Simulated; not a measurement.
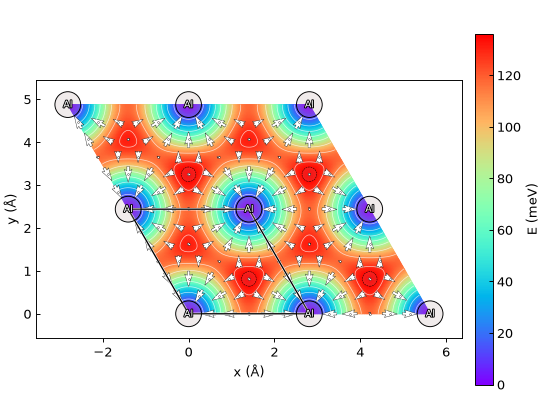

Energy landscape of H on an Al(001) slab cut from the P6_3/mmc phase, its upper half relaxed before the scan (36 atoms of substrate and one adsorbate in a 2 × 2 cell). H is moved over the surface cell at a fixed height above a rigid substrate; the origin of the map has the adsorbate above Al33; the height is held at 2.80 Å. Places are given modulo a cell vector. The map is drawn in real space over the plane of the surface. The grid has 6 × 6 points; 10 points were computed and 26 follow by symmetry. Places are given in fractions of the 1 × 1 surface cell. Energies are in meV, from the lowest grid point. The runs have no spin polarisation, so an open-shell adsorbate far from the surface lies too high. At a fixed height the lowest place need not be the adsorption site. The calculation used an electronic-structure code, DFT PBE+D3(BJ), scalar-relativistic, plane waves, PAW. Settings: cutoff 420 eV, k-mesh 6×6×1, gaussian smearing 0.1 eV, no spin polarisation.

In the figure: a smooth colour map with a few white contour lines, dots at the grid points, arrows along the force (downhill), their lengths compressed, labelled circles for the atoms of the top layer and small ones for the second layer, the outline of one cell of the 2 × 2 shown. Between grid points the surface is interpolated. 

### What does the map say about the system?

The lowest grid point is at the top site over a surface Al atom, (0/6, 0/6) of the cell vectors. It is the only kind of minimum in the scanned range. The highest grid point, a threefold hollow over a second-layer Al atom, (4/6, 2/6) of the cell vectors, lies 136 meV above the lowest. On the interpolated surface the easiest way out of the lowest well to its copy in the next cell or period passes a barrier of about 118 meV. At the lowest point the adsorbate has 1 Al at 2.80 Å as nearest neighbours, at the highest 3 Al at 3.24 Å.

Each point was launched as `dft run input.yaml --threads 2 --pin off --max-ram 6144MiB --backend cpu --events-out ev --progress --plain --runs-dir out`. Time for the 10 points that were run: 12 min on 2 threads of Intel(R) Xeon(R) Platinum 8259CL CPU @ 2.50GHz (Skylake/Cascade Lake), with other jobs on the host.

PAW datasets: the set soft_1.
